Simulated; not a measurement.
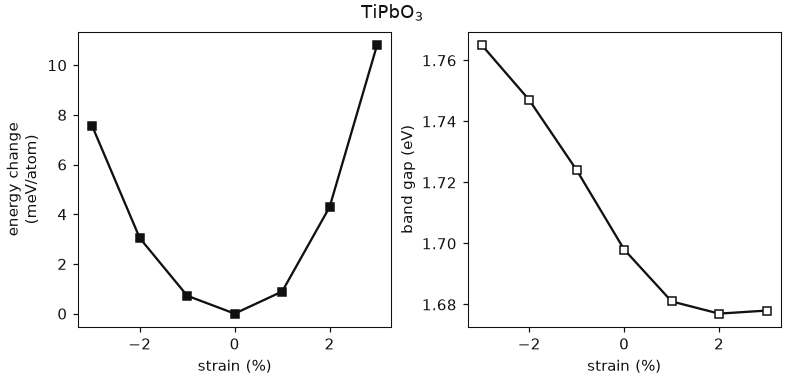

The plot gives the computed energy change and band gap against strain for TiPbO₃, space group P4mm (No. 99).

Cell as given: a = 3.859 Å, b = 3.859 Å, c = 4.268 Å, α = 90.00°, β = 90.00°, γ = 90.00°; 5 atoms.

Computed with an electronic-structure code: energy, stress and cell of a relaxed crystal along a series of strains, atoms and what the cell freedom names relaxed within the symmetry; plane waves with PAW datasets, Γ-centred k mesh; energies extrapolated to zero smearing. Level: PBEsol, no spin polarisation.

wave cutoff 420 eV; k mesh 8×8×6; occupations Gaussian; smearing width 0.02 eV; strain kind biaxial in the ab plane; cell freedom length and tilt of c free.

Is the starting structure at a minimum along this coordinate?

Yes: the energy rises on both sides of the starting structure, which is therefore a minimum along this path.

How does the band gap respond?

It stays open and runs from 1.765 eV at strain −3 % to 1.678 eV at 3 %, with its least value, 1.677 eV, at 2 %.

The computed values:

```csv
strain (%),energy change (meV/atom),band gap (eV)
-3,7.54,1.765
-2,3.04,1.747
-1,0.72,1.724
0,0.00,1.698
1,0.89,1.681
2,4.29,1.677
3,10.81,1.678
```

Wall time of the runs with 5 atoms in the input, where recorded: PBEsol single point, 10 s on one thread of Arm Neoverse V2; PBEsol cell relaxation (2 runs), 3 to 4.3 min each on one thread of Intel Xeon at 2.7 GHz. The times give a sense of scale, and aren't a controlled comparison. The hosts were shared with other jobs. The program was a development build.
